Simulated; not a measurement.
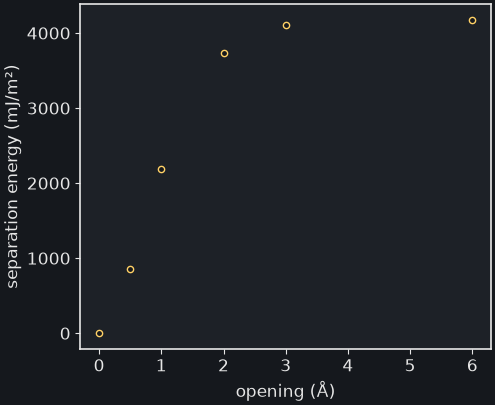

The plot gives the computed separation energy against opening for TaAl₃, space group I4/mmm (No. 139).

Structure:
```yaml
crystal:
  lattice:
    - [-3.85917, 0.00000, 0.00000]
    - [0.00000, -3.85917, 0.00000]
    - [0.00000, 0.00000, 17.12986]
  atoms:
    - { symbol: Ta, position: [0.00000, 0.00000, 0.06250] }
    - { symbol: Ta, position: [0.50000, 0.50000, 0.81250] }
    - { symbol: Ta, position: [0.00000, 0.00000, 0.56250] }
    - { symbol: Ta, position: [0.50000, 0.50000, 0.31250] }
    - { symbol: Al, position: [0.50000, 0.50000, 0.06250] }
    - { symbol: Al, position: [0.00000, 0.00000, 0.81250] }
    - { symbol: Al, position: [0.50000, 0.50000, 0.56250] }
    - { symbol: Al, position: [0.00000, 0.00000, 0.31250] }
    - { symbol: Al, position: [0.50000, 0.00000, 0.18750] }
    - { symbol: Al, position: [0.00000, 0.50000, 0.93750] }
    - { symbol: Al, position: [0.50000, 0.00000, 0.68750] }
    - { symbol: Al, position: [0.00000, 0.50000, 0.43750] }
    - { symbol: Al, position: [0.00000, 0.50000, 0.18750] }
    - { symbol: Al, position: [0.50000, 0.00000, 0.93750] }
    - { symbol: Al, position: [0.00000, 0.50000, 0.68750] }
    - { symbol: Al, position: [0.50000, 0.00000, 0.43750] }
```

How it was computed, with an electronic-structure code: rigid opening of a crystal across a plane by lengthening cell vector c along the normal, one cut a cell, unrelaxed, by plane-wave density functional theory with PAW datasets, free energies less that of the undisturbed cell; scalar-relativistic. Level: PBE, no spin polarisation.

wave cutoff 420 eV; k mesh 12×12×3; occupations Gaussian; smearing width 0.15 eV; k shift (0, 0, 0) (mesh steps); start relaxed; height of the cut 0 (fraction of cell vector c).

From this curve and the settings, what does the calculation give for the traction at the same points?

The traction goes from −0.06 GPa at opening 0.0 Å to 0.01 GPa at 6.0 Å, not monotonically, with a high of 26.64 GPa at 0.5 Å.

| opening (Å) | traction (GPa) |
| --- | --- |
| 0.0 | −0.06 |
| 0.5 | 26.64 |
| 1.0 | 24.24 |
| 2.0 | 7.70 |
| 3.0 | 1.29 |
| 6.0 | 0.01 |

Run times: 6 of the runs behind this (PBE single point; inputs of 16 atoms) took 35 to 72 s of wall time each (median 43 s), on 2 threads of Arm Neoverse V1. Launch command: `dft run input.yaml --threads 2 --pin off --max-ram 5120MiB --backend cpu --events-out ev --progress --plain --runs-dir out`. The hosts were shared with other jobs. The program was a development build.
